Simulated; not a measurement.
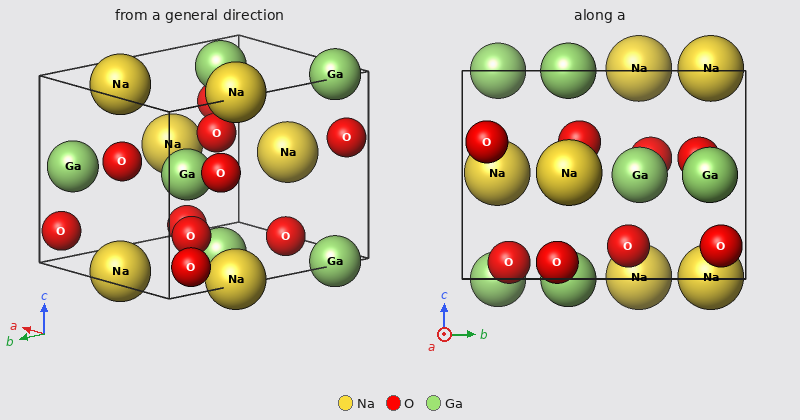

A spheres-only rendering, viewed from a general direction and along the a axis. One conventional unit cell is framed, with atoms on its boundary repeated.

Cell dimensions are a = 5.498 Å, b = 7.206 Å, c = 5.298 Å, α = 90.00°, β = 90.00°, γ = 90.00°.

What is the formula unit?

NaGaO₂. The cell holds 4 Na, 4 Ga, 8 O, counting shared atoms by their share.

State the space group and its number.

Pna2_1 (No. 33), with Na on 4a, O on 4a, O on 4a and Ga on 4a.

The geometry is that of a structure as deposited in the Crystallography Open Database, without relaxation. The program was used for an electronic-structure calculation on it.

The run behind this (16 atoms in its input) took 1.9 min (wall time) on 2 threads (processor not recorded). The program was a development build.
